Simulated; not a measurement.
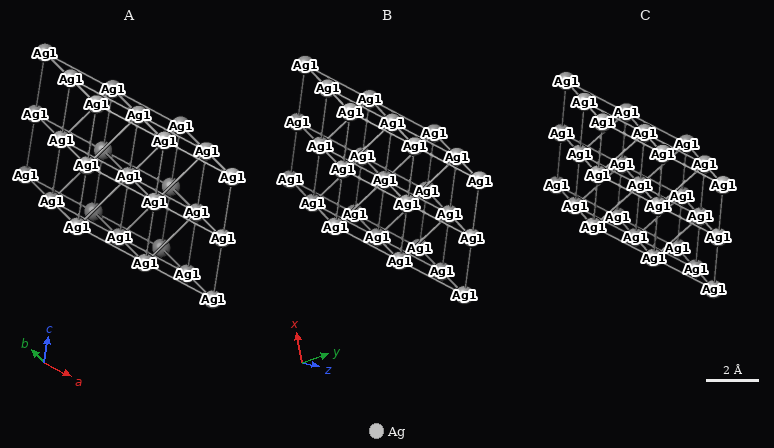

Energy scan for crystalline Ag (Im-3m), in which the cell is strained equally along x and y, with the atoms kept at their fractional coordinates. x, y and z are the Cartesian axes of the input. Style: ball-and-stick. Shown: the cell of the calculation, repeated 2 × 2 × 2 with one cell outlined, slightly off an axis.

Method: DFT r2SCAN, scalar-relativistic, plane waves, PAW. (plane-wave cutoff 500 eV; k-point mesh 20 × 20 × 20; occupations gaussian; smearing width 0.15 eV; no spin polarisation). Energies (free energies at the smearing named) are counted from the cell as listed in its source, which wasn't relaxed.

> Order these geometries by energy, lowest first.

Lowest first: B (the strain 0.00, 0.0 meV/atom), A (the strain 0.075, 138.4 meV/atom), C (the strain −0.10, 177.0 meV/atom). Over the whole scan: the lowest computed point lies at the strain −0.025 (−8.2 meV/atom). At the ends of the scan the energy is 177.0 meV/atom (−0.10) and 209.1 meV/atom (0.10). The unrelaxed reference is under a pressure of −3.6 GPa, which tilts the curve. The distortion takes the space group from Im-3m to I4/mmm. At the strain −0.10 the cell of the drawing goes a 2.868 → 2.680 Å, b 2.868 → 2.680 Å, c 2.868 → 2.680 Å, α 109.5° → 112.4°, β 109.5° → 112.4°, γ 109.5° → 103.7°.

Time and hardware: 10 of the runs behind this (r2SCAN single point) took 7.6 to 15 s of wall time each (median 11 s), on one thread of Intel Xeon 6975P-C (Granite Rapids) or Intel Xeon at 2.5 GHz (Skylake/Cascade Lake). Launch command: `dft run input.yaml --threads 1 --pin off --max-ram 2560MiB --backend cpu --events-out ev --progress --plain --runs-dir out`. The hosts were shared with other jobs. The program was a development build.
